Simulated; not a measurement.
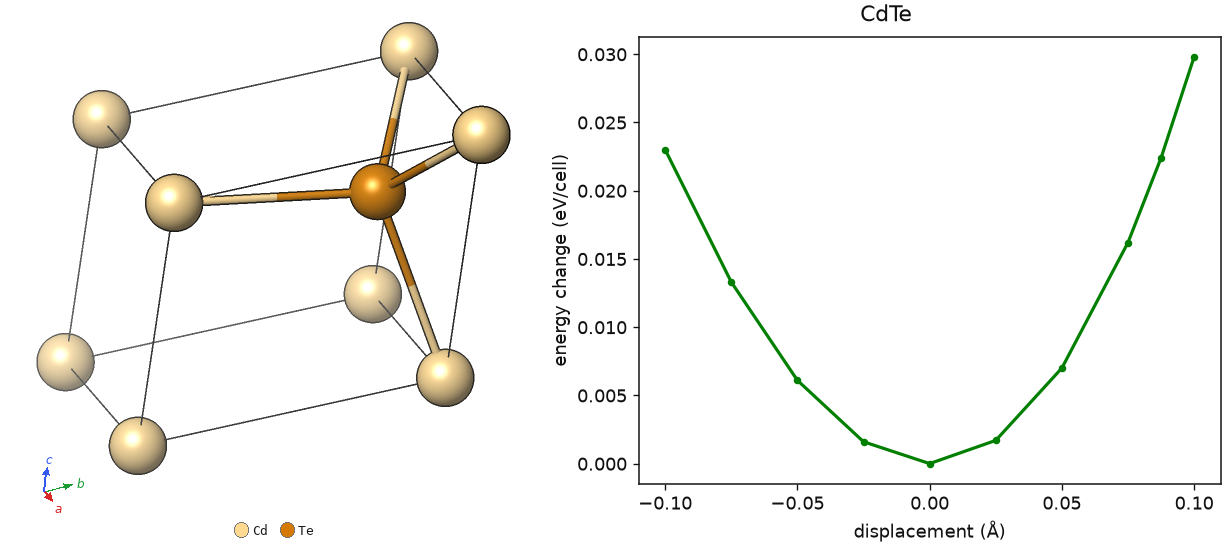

**Figure.** Energy change against displacement for CdTe, space group F-43m (No. 216). The cell is drawn beside the plot.

The energy rises on both sides of the starting structure, which is therefore the lowest of these points. The energy change is 0.0230 eV/cell at displacement −0.1000 Å and 0.0298 eV/cell at 0.1000 Å; the lowest computed point is at displacement 0.0000 Å (0.0000 eV/cell), in a single well. The harmonic force constant k (E = k x²/2 near the start) is 5.23 eV/Å².

Method: all atoms of one element of a crystal moved along a line, all else fixed, by plane-wave density functional theory with PAW datasets, free energies less that of the undisturbed cell; scalar-relativistic. Level: r2SCAN, no spin polarisation.

wave cutoff 300 eV; k mesh 4×4×4; occupations Gaussian; smearing width 0.05 eV; k shift (0, 0, 0) (mesh steps); start as given; moved element Te; direction (0.5774, 0.5774, 0.5774) (Cartesian unit vector).

Structure:
```
CELL_PARAMETERS angstrom
0.00000 3.20500 3.20500
3.20500 0.00000 3.20500
3.20500 3.20500 0.00000
ATOMIC_POSITIONS crystal
Cd 0.00000 0.00000 0.00000
Te 0.75000 0.75000 0.75000
```

Limits of the calculation: coarse k mesh; cutoff under the advised one; reference crystal is not relaxed.

Cost: 10 of the runs behind this (r2SCAN single point; inputs of 2 atoms) took 3.1 to 4 s of wall time each (median 3.4 s), on one thread of Intel Xeon Platinum 8259CL (Skylake/Cascade Lake). Launch command: `dft run input.yaml --threads 1 --pin off --max-ram 2560MiB --backend cpu --events-out ev --progress --plain --runs-dir out`. The hosts were shared with other jobs. The program was a development build.
